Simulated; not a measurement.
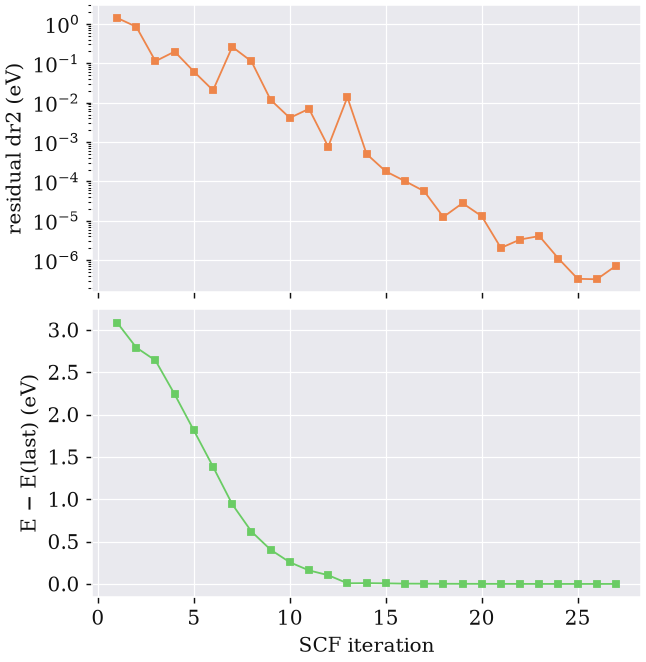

The plot shows the SCF iterations of a calculation: density residual dr2, Harris–Foulkes energy less its last value.

FeS2 (6 atoms in the cell), run with an electronic-structure code.

```
crystal:
  lattice:
    - [4.4391533398, 0.0, 0.0]
    - [0.0, 5.4096863113, 0.0]
    - [0.0, 0.0, 3.3898533719]
  atoms:
    - { symbol: Fe, position: [0.0, 0.0, 0.0], spin: 4.0, spin_axis: [0.0, 0.0, 1.0] }
    - { symbol: Fe, position: [0.5, 0.5, 0.5], spin: 4.0, spin_axis: [0.0, 0.0, 1.0] }
    - { symbol: S, position: [0.2062414645, 0.3751778809, 0.0] }
    - { symbol: S, position: [0.7937585355, 0.6248221191, 0.0] }
    - { symbol: S, position: [0.7062414645, 0.1248221191, 0.5] }
    - { symbol: S, position: [0.2937585355, 0.8751778809, 0.5] }
basis:
  ecutwfc: 420
  ecutrho_ratio: 4
kpoints:
  mp_grid: { grid: [6, 4, 8] }
hamiltonian:
  xc: pbe
  hubbard: { sites: [{ species: Fe, l: d, u_eff: 8.0 }], double_counting: fll }
scf:
  occupations: { method: gaussian, width: 0.05 }
  eigensolver: { kind: davidson }
output:
  forces: true
  stress: true
magnetization:
  noncollinear: true
  spin_orbit: true
```

Launched with:
```bash
dft run input.yaml --threads 4 --pin off --max-ram 7168MiB --backend cpu --events-out ev --progress --plain --runs-dir out
```

Q: Did the calculation converge?

A: It was still iterating, at step 27, when the time limit ended it. The residual comes down slowly and unevenly, and has reached only 7 × 10⁻⁷ when the run stops. The program keeps the magnetisation out of the quasi-Newton mixer until iteration 11 and then restarts the mixer with it. From the first spectrum the program read the system as a metal and chose the Kerker preconditioner.

Cost: the run behind this (6 atoms in its input) was stopped at its time limit after 2.6 min of wall time on 4 threads of Arm Neoverse V2, with a peak memory of 1.2 GiB. The host was shared with other jobs. The program was a development build.
